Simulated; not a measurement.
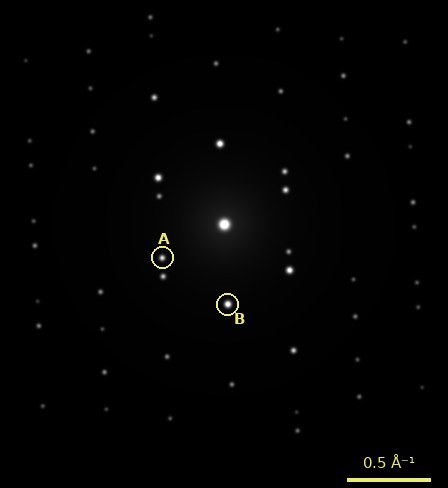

The pattern is a kinematic simulation for 120 kV electrons (no multiple scattering; isotropic B = 1 Å²). Two individuals of a reflection twin are superposed (a geometric construction: whether this twin forms is not tested; the second individual is smaller and so fainter). Crystal: Ru, space group P6_3/mmc (No. 194), a = 2.72 Å, c = 4.30 Å (hexagonal axes), zone axis [101]. Structure: coordinates from a relaxation with DFT PBE, scalar-relativistic, plane waves, PAW.

```
Ru
1.0
     2.72004    0.00000    0.00000
    -1.36002    2.35562    0.00000
     0.00000    0.00000    4.29685
Ru
2
Direct
  0.33333 0.66667 0.25000
  0.66667 0.33333 0.75000
```

In the first individual spot A is 0 -1 0 and spot B is 1 -1 -1.

Find the twin plane.

(1-1-1). The spot positions of the combined pattern are mirror-symmetric about the row through 1 -1 -1 (d = 2.066 Å), which both individuals share, while a single individual has only symmetry 2mm without that mirror line. Friedel's law adds the mirror line at right angles, so a twin on (58-5) would give the same picture; the more widely spaced plane was used.

Which other reflections coincide?

Within the frame only the reflections of the common row coincide.

The PBE cell relaxation behind this (2 atoms in its input) took 28 s on one thread (processor not recorded). The program was a development build.
